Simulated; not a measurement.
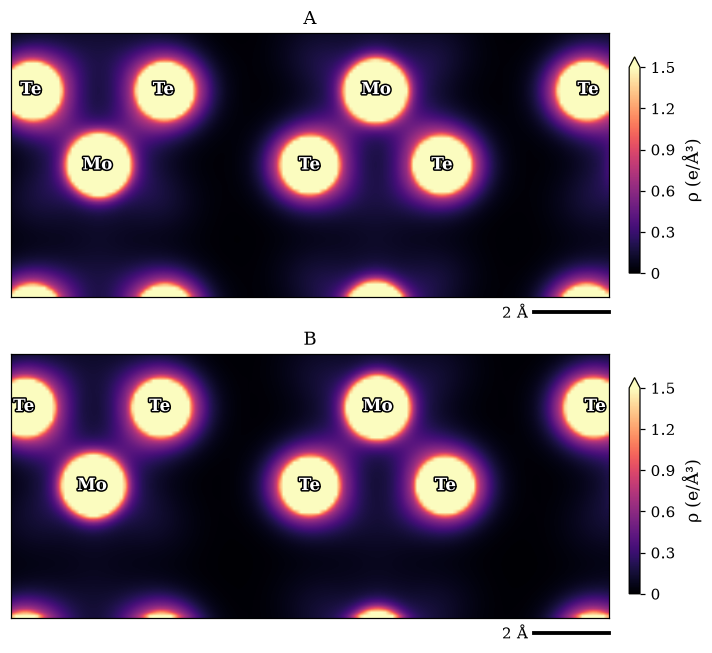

Te2Mo. The valence electron density of two cells that differ in size and shape, on the (110) plane of each (indices in the axes of the calculation cell), at one length scale and on one colour scale: B has 29.2 Å³ an atom and A 25.7.

All numbers below come from an electronic-structure code, DFT PBE, scalar-relativistic, plane waves, PAW.

In a PAW calculation such maps are meaningful between the atoms, not at the nuclei.

The larger cell:

```cif
data_structure
_symmetry_space_group_name_H-M 'P 1'
_symmetry_Int_Tables_number 1
_cell_length_a 3.6460
_cell_length_b 3.6460
_cell_length_c 15.2047
_cell_angle_alpha 90.000
_cell_angle_beta 90.000
_cell_angle_gamma 120.000
_cell_volume 175.04
loop_
_atom_site_label
_atom_site_type_symbol
_atom_site_fract_x
_atom_site_fract_y
_atom_site_fract_z
_atom_site_occupancy
Te1 Te 0.33333 0.66667 0.63109 1
Te2 Te 0.66667 0.33333 0.13109 1
Te3 Te 0.33333 0.66667 0.86891 1
Te4 Te 0.66667 0.33333 0.36891 1
Mo1 Mo 0.33333 0.66667 0.25000 1
Mo2 Mo 0.66667 0.33333 0.75000 1
```

The smaller cell: a = 3.468 Å, b = 3.468 Å, c = 14.825 Å, α = 90.00°, β = 90.00°, γ = 120.00°.

What does the compression do to the bonding and the properties?

Answer. From the larger cell to the smaller, the shortest Te–Mo contact goes from 2.77 to 2.67 Å, and the density at its midpoint from 0.42 to 0.49 e/Å³; the pressure goes from −3.5 to 8 GPa; the Kohn–Sham gap goes from 0.86 eV to 1.1 eV.

Cost: of two timed runs behind this (PBE single point; inputs of 6 atoms), the shorter took 5.5 s of wall time and the longer 5.9 s, on 2 threads of Intel Xeon 6975P-C (Granite Rapids). Launch command: `dft run input.yaml --threads 2 --pin off --max-ram 5120MiB --backend cpu --events-out ev --progress --plain --runs-dir out`. The hosts were shared with other jobs. The program was a development build.
